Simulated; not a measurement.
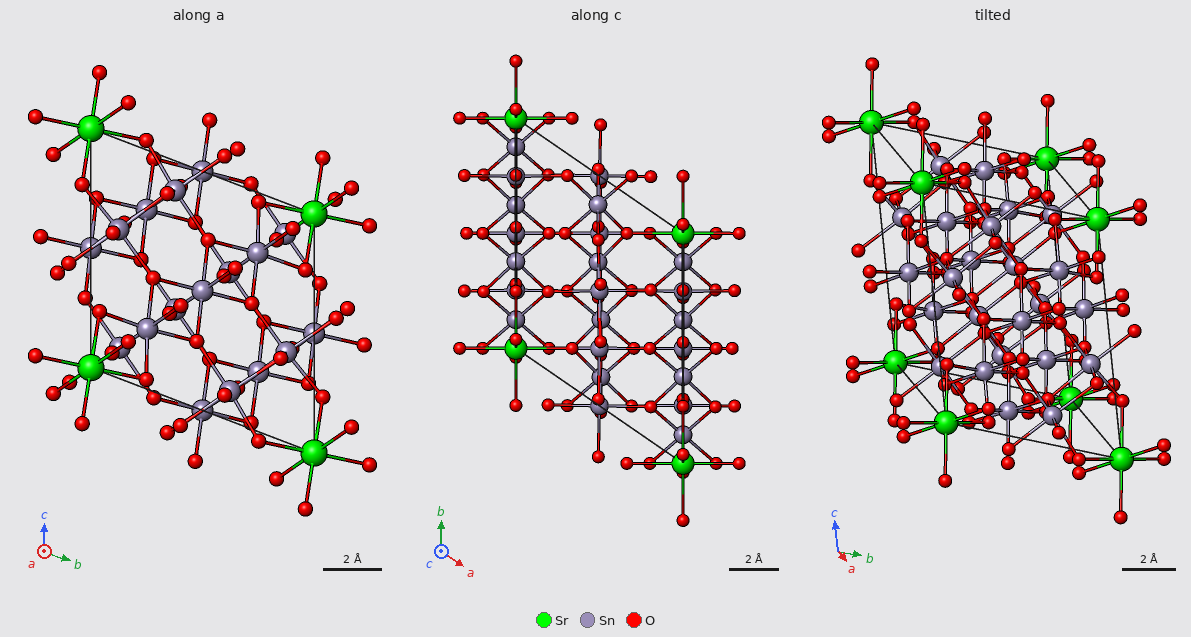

The figure gives a ball-and-stick picture of the atoms, viewed along the a axis, along the c axis and slightly off an axis. The simulation cell is outlined; an atom on or near a face, edge or corner is repeated at each equivalent position. Some atoms of the next cells are drawn as well.

Treated as bonds: O–Sn up to 2.60 Å, O–Sr up to 3.39 Å (cut-off distances).

The composition is SrSn15O32.

### Describe the coordination of Sn.

Each Sn has six O in a distorted octahedral arrangement at about 2.0 to 2.1 Å.

### To which atoms is each Sr bonded?

Each Sr has six O in a distorted octahedral arrangement at about 2.3 Å.

### Is the bonded network molecular, chain-like, layered or three-dimensional?

The bonds build a three-dimensional framework.

The cell started as a structure listed in the Materials Project, repeated into a supercell with a point defect put in. The atoms were relaxed in a fixed cell with DFT PBE, scalar-relativistic, plane waves, PAW.

Cost: the PBE relaxation behind this (48 atoms in its input) took 3.3 min (wall time) on 4 threads (processor not recorded). Launch command: `dft run input.yaml --threads 4 --pin off --max-ram 6144MiB --backend cpu --events-out ev --progress --plain --runs-dir out`. The program was a development build.
